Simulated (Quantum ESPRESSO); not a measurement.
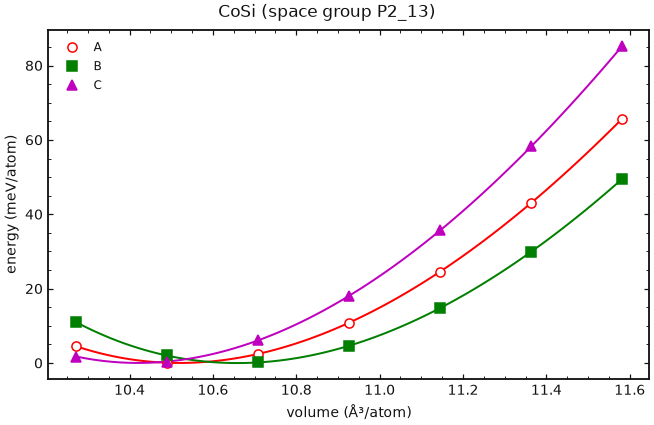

Plotted: energy against volume, with one curve for each functional, for CoSi (space group P2_13). The labels are replaced by letters. In alphabetical order the cases are: PBE + D2; Q2D; RPBE + D3.

Computed with Quantum ESPRESSO 7.5: plane-wave DFT, collinear spins; energies at scaled volumes of the given cell, shape and fractions fixed, counted from the fit's minimum, third-order Birch-Murnaghan fit. All runs: collinear spin.

| setting | value |
| --- | --- |
| k mesh | 3×3×3 |
| occupations | Fermi–Dirac |
| smearing width | 0.05 eV |
| potentials | PseudoDojo 0.4.1 SR PBE standard |
| wave cutoff | 1306 eV |
| density cutoff | 5225 eV |

Which letter stands for which functional?

A: PBE + D2; B: RPBE + D3; C: Q2D.

Note: coarse k mesh; potentials made for another functional (RPBE + D3, Q2D); the atomic fractions, and in a volume scan the shape, are frozen while scaling, which makes layered, chain and framework solids too stiff.

Time and hardware: 24 timed runs behind this (inputs of 8 atoms) took 1.9 to 15 min of wall time each (median 2.1 min), on one thread of Arm Neoverse V1 or Arm Neoverse V2. The hosts were shared, so the times are rough.
